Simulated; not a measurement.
## LaVO3: single-point calculation

The run: single-point calculation of LaVO3 (10 atoms in the cell). Method and program: DFT PBE+U, scalar-relativistic, plane waves, PAW, Ueff = 3.25 eV on V d, spin-polarised.

The structure derives from an entry of the Crystallography Open Database. Figures and captions count atoms from 1; the log counts them from 0 in places.

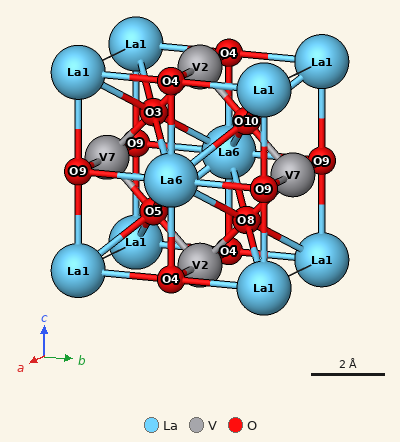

*The structure as given in the input (ball-and-stick view of the cell of the calculation, seen slightly off an axis; atoms are numbered from 1 in the order of the input).*

### Summary

| quantity | value |
| --- | --- |
| outcome | converged |
| space group (tolerance 0.01 Å) | Pm-3m (221) |
| electrons treated | 84 |
| free energy | −21738.7083 eV |
| Fermi energy | 13.922 eV |
| gap on the k-point mesh | 0.89 eV |
| net moment of the cell | 0.00 μB |
| integrated absolute moment | 3.97 μB |
| pressure | −0.71 GPa |
| largest force (length of the vector) | 0.097 eV/Å |
| hardware | 8 threads of Intel Xeon (Granite Rapids), 64 GiB of memory available, shared host |
| wall time | 6.5 s (CPU time 43 s) |
| peak memory | 1.3 GiB |

### Notes

The program warns: the state was not tested for a lower one.

### Input file
```yaml
crystal:
  lattice:
    - [3.9538707965, 0.0, 0.0]
    - [0.0, 3.9538707965, 3.9538707965]
    - [0.0, -3.9538707965, 3.9538707965]
  atoms:
    - { symbol: La, position: [0.0, 0.0, 0.0] }
    - { symbol: V, position: [0.5, 0.5, 0.0], spin: 2.0 }
    - { symbol: O, position: [0.5, 0.25, -0.25] }
    - { symbol: O, position: [0.0, 0.5, 0.0] }
    - { symbol: O, position: [0.5, 0.25, 0.25] }
    - { symbol: La, position: [0.0, 0.5, 0.5] }
    - { symbol: V, position: [0.5, 1.0, 0.5], spin: -2.0 }
    - { symbol: O, position: [0.5, 0.75, 0.25] }
    - { symbol: O, position: [0.0, 1.0, 0.5] }
    - { symbol: O, position: [0.5, 0.75, 0.75] }
basis:
  ecutwfc: 420
  ecutrho_ratio: 4
kpoints:
  mp_grid: { grid: [6, 4, 4] }
hamiltonian:
  xc: pbe
  hubbard: { sites: [{ species: V, l: d, u_eff: 3.25 }] }
scf:
  occupations: { method: gaussian, width: 0.05 }
  lower_state_search: "off"
output:
  forces: true
  stress: true
  eigenvalues: true
  populations: true
  hubbard: { sites: [{ species: La, l: f }, { species: V, l: d }] }
magnetization:
  spin_polarized: true
checkpoint:
  read: start.run
  write: ck
  compress: false
  write_wavefunctions: false
  write_every: 100000
```

Launch command:
```bash
dft run input.yaml --threads 8 --pin off --max-ram 22528MiB --backend cpu --events-out ev --progress --plain --runs-dir out
```

### Log
```
checkpoint.read: the saved state is not known to keep all of this run's symmetry; the run is made under 4 of its 16 symmetry operations, on 42 k-points of its mesh in the place of 24
La: projections on atomic orbitals take those of the free atom [Kr 4d10] 4f0 5s2 5p6 5d1 6s2, of charge +0.00 (hamiltonian.pseudopotentials.projection_atoms); the dataset's partial waves leave at most 1.9e-5 of an orbital's norm unspanned inside its sphere
V: projections on atomic orbitals take those of the free atom [Ne] 3s2 3p6 3d3 4s2, of charge +0.00 (hamiltonian.pseudopotentials.projection_atoms); the dataset's partial waves leave at most 5.8e-7 of an orbital's norm unspanned inside its sphere
O: projections on atomic orbitals take those of the free atom [He] 2s2 2p4, of charge +0.00 (hamiltonian.pseudopotentials.projection_atoms); the dataset's partial waves leave at most 1.9e-8 of an orbital's norm unspanned inside its sphere
Engine: dft, x86_64-unknown-linux-gnu
Pseudopotentials: kind: paw
Pseudopotential: La, paw, valence charge 11, recommended cutoff 420 eV (normal), La.paw
Pseudopotential: V, paw, valence charge 13, recommended cutoff 420 eV (normal), V.paw
Pseudopotential: O, paw, valence charge 6, recommended cutoff 420 eV (normal), O.paw
Functional definition: PBE
  parameter kappa = 0.804
  parameter beta = 0.06672455060314922
  exchange = pbe_x(kappa = kappa, mu = beta*pi^2/3)
  correlation = pbe_c(beta = beta)
Crystal: 10 atoms, lattice volume = 123.622 Å³
Basis set: ecut = 420 eV, 2441 PW (Γ), exchange–correlation on 54×80×80 points (8 copies of the dense FFT grid, shifted against one another)
Bands: 54, of which v1, the nominal top of the filled ones, is band 42 counted from 1 (41 counted from 0)
Symmetry: 4 space group operations
k-points: 42 of 96
Non-local potential: La, projectors of the file, l = 0: 3, l = 1: 2, l = 2: 2, l = 3: 3
Non-local potential: V, projectors of the file, l = 0: 3, l = 1: 2, l = 2: 3, l = 3: 1
Non-local potential: O, projectors of the file, l = 0: 2, l = 1: 2, l = 2: 1
PAW form: soft (Blöchl's): semilocal exchange-correlation on the pseudo side does not see the compensation charge
PAW one-centre angular grid: La, 590 points (default); XC on 64 Gauss nodes
PAW one-centre angular grid: V, 590 points (default); XC on 64 Gauss nodes
PAW one-centre angular grid: O, 110 points (default); XC on 64 Gauss nodes
Initial density: read from a saved state, or passed on in memory by an earlier SCF of this step, an earlier step, the calling program or the single point that the run made first
Stability of the state it starts from, as read at its close in the collinear treatment: read near zero (lowest Ritz value 0.13 of the free energy's curvature over one without interaction, by its minimisation under the symmetry group of the SCF that read it); nothing settles its magnetic order
Starting moments: Σ|m| = 4 μB on 2 of 10 sites; this step starts from the density that it was given
Initial wavefunctions: pseudopotential atomic-orbital guess
Functional: x = pbe(κ = 0.804, μ = 0.2195149727645171), c = pbe(β = 0.06672455060314922)
iter 1 solved again at ethr=6.53e-8 eV; its pass at ethr=3.10e-3 eV (dr2=5.49e-5 eV) is discarded
SCF iter   1: F=—  HF=-21738.708275 eV  |F-HF|=—  |Δ(HF+E_count)|=         —  Δρ=1.14e-4 (↑1.14e-4 ↓1.14e-4)  dr2=6.04e-5  dr2_m=7.81e-7  M=0.000 μB ∫|m|=3.966 μB  β_m=0.30  ethr=6.53e-8  ⟨swp⟩=4.1  Hψ=29847  notcnv=0
preconditioner: auto → Resta (q_TF=auto, 2.558 Å⁻¹)  ε∞=7.1  [insulator: Δε(μ)=0.890 eV  Ē_g=10.815 eV  σ=0.050 eV  W_gap=1.00  n_scr=38 (ndim 8)  ℏωp=26.7 eV  f_vac=0.000  D(μ)=0.00/eV (n_scr^D=0)  ε∞_Penn≈7.1]
spin=Collinear: Resta preconditioning applied to the charge; magnetization (m = ρ↑ − ρ↓) channel mixes plain (no charge-response kernel on spin).
SCF iter   2: F=—  HF=-21738.708265 eV  |F-HF|=—  |Δ(HF+E_count)|=   1.02e-5  Δρ=4.72e-5 (↑4.72e-5 ↓4.72e-5)  dr2=7.51e-6  dr2_m=3.45e-7  M=0.000 μB ∫|m|=3.966 μB  β_m=0.38  ethr=6.53e-8  ⟨swp⟩=2.0  Hψ=6218  notcnv=0
SCF iter   3: F=—  HF=-21738.708264 eV  |F-HF|=—  |Δ(HF+E_count)|=   3.04e-7  Δρ=2.60e-5 (↑2.60e-5 ↓2.60e-5)  dr2=1.11e-6  dr2_m=1.44e-7  M=0.000 μB ∫|m|=3.966 μB  β_m=0.66  ethr=8.94e-9  ⟨swp⟩=2.0  Hψ=6132  notcnv=0
iter 4 did not close the SCF: its close was put off for a magnetic moment that had not settled (scf_convergence_deferred on its scf_iter line)
SCF iter   4: F=-21738.708265 eV  HF=-21738.708265 eV  |F-HF|=2.04e-8  |Δ(HF+E_count)|=   4.79e-7  Δρ=7.06e-6 (↑7.04e-6 ↓7.06e-6)  dr2=9.44e-8  dr2_m=1.94e-8  M=0.000 μB ∫|m|=3.966 μB  β_m=0.76  ethr=1.19e-10  ⟨swp⟩=3.5  Hψ=20550  notcnv=0
SCF iter   5: F=-21738.708265 eV  HF=-21738.708265 eV  |F-HF|=1.95e-8  |Δ(HF+E_count)|=   1.30e-7  Δρ=6.00e-6 (↑6.00e-6 ↓6.00e-6)  dr2=6.61e-8  dr2_m=1.42e-8  M=0.000 μB ∫|m|=3.966 μB  ethr=1.12e-10  ⟨swp⟩=2.6  Hψ=16575  notcnv=0
SCF 1 converged in 5 iterations: F = -21738.708265 eV  dr2 = 6.61e-8
  greatest PAW one-centre occupation: 1.000 electrons in one spin orbital (limit 2), on the V atom at site 6 (counted from 0), in its partial waves of l = 0
SCF converged after 5 iterations
Magnetization: 0.0000 μB (42.0000 up, 42.0000 down)
Absolute magnetization: 3.9713 μB (∫|ρ↑−ρ↓|, with the PAW one-centre terms)
Spin contamination: 1.9835 ħ² per cell (⟨S²⟩ above its minimum at these occupations)
Per-site moments (μB) at R_I (Å): [(0.003533360363050391, 1.1532711515079999), (1.4511400858470438, 0.8154858517781249), (-7.38664548857755e-9, 0.8154858517781249), (0.0027800562614636965, 0.8154858517781249), (-7.386645480456822e-9, 0.8154858517781249), (-0.0035333229172497416, 1.1532711515079999), (-1.451140194376027, 0.8154858517781249), (-7.386645493284607e-9, 0.8154858517781249), (-0.0027800230332887684, 0.8154858517781249), (-7.386645435092745e-9, 0.8154858517781249)]
Free energy (F): -21738.708265 eV
Harris-Foulkes:  -21738.708265 eV  (|F-HF|=1.95e-8)
Internal energy: -21738.708265 eV  (E = F + TS)
E sigma→0 (E₀):  -21738.708265 eV
Fermi energy:    13.921731 eV
--- Per-component energies (eV) ---
  E_band       = -290.151933
  E_kinetic    = 2103.219754
  E_local      = -4817.824327  (includes V_loc(G=0)·N_el)
  E_nonlocal   = 390.055542
  E_hartree    = 1983.411872
  E_xc         = -983.513847
  E_vxc        = -1192.427689  (∫ρ·V_xc dr)
  E_hubbard    = 3.785607  (on-site DFT+U / exact-exchange correction)
  E_vhub       = -3.184748  (the Hubbard potential's part of the band-sum identity)
  E_paw        = -14008.103518  (= ΣΔE_a)
  E_vpaw       = -736.834038  (= ΣTr[D̂ρ^β])
  E_aug_tail   = 0.015170  (compensation charges beyond the density's cutoff)
  E_ewald      = -6409.754517
  E_smearing   = -0.000000  (= −TS)
  E_closure    = 0.000000  (closes the sum)
  Σ components = -21738.708265   (vs F -21738.708265, Δ=0.00e0)
--- Forces (eV/Å), atoms counted from 1 ---
  atom   1  La     0.00000000    -0.00000000     0.00000000
  atom   2  V      0.00000000    -0.00000000    -0.00000000
  atom   3  O      0.09746776     0.00000013     0.00000004
  atom   4  O      0.00000000     0.00000000     0.00000000
  atom   5  O      0.09746776     0.00000004     0.00000013
  atom   6  La     0.00000000     0.00000000     0.00000000
  atom   7  V      0.00000000     0.00000000    -0.00000000
  atom   8  O     -0.09746776    -0.00000013    -0.00000004
  atom   9  O      0.00000000    -0.00000000     0.00000000
  atom  10  O     -0.09746776    -0.00000004    -0.00000013
  max |Σ_I F_I| component: 0.00e0 eV/Å
--- Stress (GPa, compression-positive) ---
        0.458195      -0.000001      -0.000001
       -0.000001      -1.296399       1.224390
       -0.000001       1.224390      -1.296399
  P = ⅓ Tr σ = -0.7115 GPa (-7.115 kbar)
--- Band table (eV; the first three rows and the last of 84) ---
  k-point 0 ↑: bands = ["-51.7426", "-49.9529", "-25.8180", "-25.5295", "-25.5044", "-24.5261", "-23.5612", "-23.4912", "-19.4720", "-19.3804", "-5.7067", "-5.2457", "-5.2276", "-5.0125", "-4.6150", "-4.5868", "-2.9955", "-2.9865", "-2.9696", "-2.8125", "-2.4921", "-2.4740", "6.9265", "7.2231", "8.1509", "8.3801", "8.5951", "8.6475", "8.6983", "8.7119", "9.6890", "10.1279", "10.1304", "10.1428", "10.1485", "10.2086", "11.2997", "11.3047", "11.3148", "11.3221", "11.9704", "12.0366", "14.3677", "14.6882", "14.6950", "15.1806", "15.1814", "15.3769", "15.3831", "15.4158", "15.4723", "15.4818", "15.4913", "15.5528"]
  k-point 1 ↑: bands = ["-51.7426", "-49.9529", "-25.8179", "-25.5297", "-25.5044", "-24.5261", "-23.5618", "-23.4912", "-19.4572", "-19.3924", "-5.7690", "-5.5903", "-5.1698", "-4.7330", "-4.6856", "-4.5994", "-2.9639", "-2.8926", "-2.8399", "-2.7478", "-2.5458", "-2.4583", "7.2436", "7.4564", "8.2628", "8.3563", "8.4121", "8.6403", "8.6706", "8.7518", "9.5186", "9.8273", "9.8648", "9.8981", "10.1268", "10.1439", "10.6353", "11.0068", "11.0652", "11.1020", "12.2330", "12.3261", "14.5919", "14.9906", "15.0301", "15.1856", "15.2061", "15.3126", "15.3938", "15.4015", "15.4308", "15.4744", "15.5015", "15.5079"]
  k-point 2 ↑: bands = ["-51.7426", "-49.9529", "-25.8178", "-25.5299", "-25.5043", "-24.5261", "-23.5624", "-23.4912", "-19.4258", "-19.4211", "-5.8155", "-5.7925", "-4.9721", "-4.9693", "-4.5747", "-4.5645", "-2.9081", "-2.9000", "-2.6995", "-2.6942", "-2.4863", "-2.4845", "7.6902", "7.7811", "8.1666", "8.3796", "8.5236", "8.5734", "8.6092", "8.6277", "9.1325", "9.3549", "9.8308", "9.8378", "10.1406", "10.1683", "10.1699", "10.6677", "10.8002", "10.8375", "12.3829", "12.5433", "14.7921", "15.1105", "15.1957", "15.1968", "15.2449", "15.2915", "15.3748", "15.4107", "15.4133", "15.4328", "15.4861", "15.4971"]
  k-point 41 ↓: bands = ["-51.7421", "-49.9524", "-25.8244", "-25.5284", "-25.5213", "-24.5339", "-23.5598", "-23.5138", "-19.3817", "-19.3797", "-5.2431", "-5.2380", "-5.2218", "-5.1883", "-5.0563", "-5.0493", "-2.8089", "-2.8057", "-2.4890", "-2.4866", "-2.4742", "-2.4681", "6.7904", "7.0171", "7.1889", "7.2602", "8.0917", "8.2865", "8.2987", "8.4871", "8.7703", "8.8001", "9.6406", "9.6538", "10.1178", "10.1183", "10.1462", "10.1521", "11.3281", "11.3478", "13.1998", "13.2348", "15.1789", "15.1792", "15.1811", "15.1826", "15.3814", "15.3840", "15.4145", "15.4171", "15.4723", "15.4732", "15.4832", "15.4846"]
Occupation matrices written to [file]
--- Löwdin populations: 10 sites ---
  site symbol       q [e]    m [muB]
     0     La     10.0073     0.0088
     1      V     11.6723     1.8504
     2      O      6.7256    -0.0000
     3      O      6.7291     0.0037
     4      O      6.7256    -0.0000
     5     La     10.0073    -0.0088
     6      V     11.6723    -1.8504
     7      O      6.7256    -0.0000
     8      O      6.7291    -0.0037
     9      O      6.7256    -0.0000
  spilling = 0.003338 (of n_electrons = 84.000000)
--- Occupation matrices: 4 shells (run DFT+U table (all-electron-ortho-atomic); ε = 2.00e-2, under-converged) ---
  La0 f_4F: site group Oh (m-3m); on the run's cell D4h (4/mmm)
  La0 f_4F up     Tr n = 0.1267  λ = 0.009 0.009 0.009 0.015 0.028 0.028 0.029  [7× z3 0.14 (T1u 0.43) T1u(0.43)/Eu(0.57)]
  La0 f_4F dn     Tr n = 0.1276  λ = 0.008 0.009 0.010 0.016 0.026 0.027 0.030  [7× z3 0.14 (T1u 0.43) T1u(0.43)/Eu(0.57)]
  V1 d_3D: site group Oh (m-3m); on the run's cell D4h (4/mmm)
  V1 d_3D up     Tr n = 2.5756  λ = 0.135 0.251 0.254 0.964 0.972  [yz 0.36 (T2g 1.00) T2g(1.00)/Eg(0.64) | 2× x2-y2 0.50 (Eg 0.99) Eg(0.99)/A1g(0.50) | 2× xz 0.34 (T2g 0.99) T2g(0.99)/Eg(0.68)]
  V1 d_3D dn     Tr n = 0.7340  λ = 0.087 0.090 0.120 0.217 0.220  [2× xz 0.37 (T2g 1.00) T2g(1.00)/Eg(0.74) | yz 0.48 (T2g 1.00) T2g(1.00)/Eg(0.52) | 2× z2 0.50 (Eg 1.00) Eg(1.00)/B1g(0.50)]
  La5 f_4F: site group Oh (m-3m); on the run's cell D4h (4/mmm)
  La5 f_4F up     Tr n = 0.1276  λ = 0.008 0.009 0.010 0.016 0.026 0.027 0.030  [7× z3 0.14 (T1u 0.43) T1u(0.43)/Eu(0.57)]
  La5 f_4F dn     Tr n = 0.1267  λ = 0.009 0.009 0.009 0.015 0.028 0.028 0.029  [7× z3 0.14 (T1u 0.43) T1u(0.43)/Eu(0.57)]
  V6 d_3D: site group Oh (m-3m); on the run's cell D4h (4/mmm)
  V6 d_3D up     Tr n = 0.7340  λ = 0.087 0.090 0.120 0.217 0.220  [2× xz 0.37 (T2g 1.00) T2g(1.00)/Eg(0.74) | yz 0.48 (T2g 1.00) T2g(1.00)/Eg(0.52) | 2× z2 0.50 (Eg 1.00) Eg(1.00)/B1g(0.50)]
  V6 d_3D dn     Tr n = 2.5756  λ = 0.135 0.251 0.254 0.964 0.972  [yz 0.36 (T2g 1.00) T2g(1.00)/Eg(0.64) | 2× x2-y2 0.50 (Eg 0.99) Eg(0.99)/A1g(0.50) | 2× xz 0.34 (T2g 0.99) T2g(0.99)/Eg(0.68)]
  Tr n, λ and their labels are of the run-group-symmetrised matrices; stabiliser: 8 of 64 elements of G0×{1,Θ} (closed), max defect 1.7e-6 at τ = 1.1e-2
```

### File populations.tsv
```
# site	symbol	l	j	q_up	q_dn
# orbitals = lowdin
# n_electrons = 84.000000
# spilling = 0.003338
# projection_atom_La: [Kr 4d10] 4f0 5s2 5p6 5d1 6s2
# projection_atom_V: [Ne] 3s2 3p6 3d3 4s2
# projection_atom_O: [He] 2s2 2p4
0	La	0_5S	-	0.966083	0.966159
0	La	0_6S	-	0.172536	0.174324
0	La	1_5P	-	2.977902	2.977955
0	La	2_5D	-	0.754886	0.743136
0	La	3_4F	-	0.136635	0.137642
1	V	0_3S	-	0.991281	0.991336
1	V	0_4S	-	0.196241	0.186946
1	V	1_3P	-	2.994181	2.993907
1	V	2_3D	-	2.579635	0.738737
2	O	0_2S	-	0.872417	0.872417
2	O	1_2P	-	2.490372	2.490372
3	O	0_2S	-	0.871321	0.873061
3	O	1_2P	-	2.495121	2.489633
4	O	0_2S	-	0.872417	0.872417
4	O	1_2P	-	2.490372	2.490372
5	La	0_5S	-	0.966159	0.966083
5	La	0_6S	-	0.174324	0.172536
5	La	1_5P	-	2.977955	2.977902
5	La	2_5D	-	0.743136	0.754886
5	La	3_4F	-	0.137642	0.136636
6	V	0_3S	-	0.991336	0.991281
6	V	0_4S	-	0.186946	0.196241
6	V	1_3P	-	2.993907	2.994181
6	V	2_3D	-	0.738737	2.579635
7	O	0_2S	-	0.872417	0.872417
7	O	1_2P	-	2.490372	2.490372
8	O	0_2S	-	0.873061	0.871321
8	O	1_2P	-	2.489633	2.495121
9	O	0_2S	-	0.872417	0.872417
9	O	1_2P	-	2.490372	2.490372
```

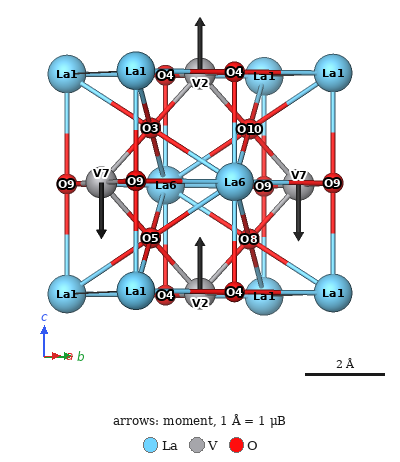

*Magnetic moments of the sites as black arrows (ball-and-stick view of the cell of the calculation, seen at an oblique angle; atoms are numbered from 1 in the order of the input); small moments hardly show. The run is collinear, so the axis drawn is arbitrary.*

Site moments: V7 (−1.45 μB); V2 (1.45 μB). They are counted near the atoms and needn't add up to the moment of the cell.

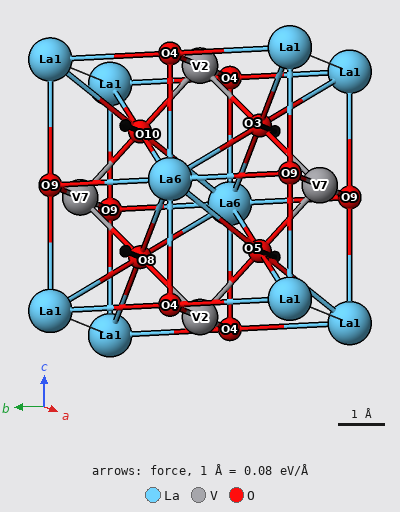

*Forces on the atoms as black arrows (ball-and-stick view of the cell of the calculation, seen at an oblique angle; atoms are numbered from 1 in the order of the input).*

The largest act on O3, O5, O8, O10 (0.10 eV/Å). The geometry is not a stationary point of this energy.

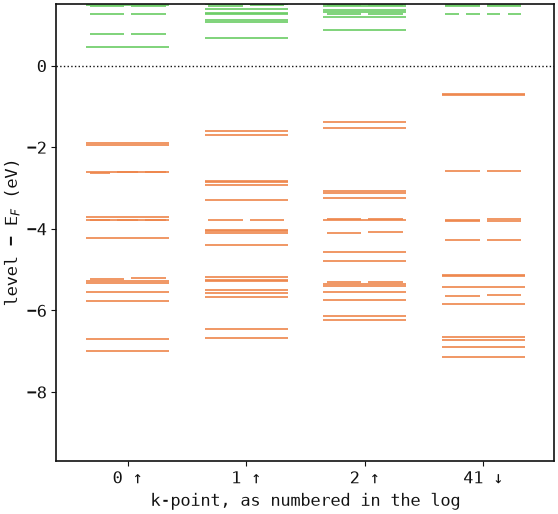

*Kohn–Sham levels near the Fermi level (dotted) at the few k-points that the log prints; levels within 0.02 eV of each other stand side by side.*

Among these points the highest filled and lowest empty levels are 1.13 eV apart; the gap on the full mesh, 0.89 eV, has an edge at a point that isn't printed.
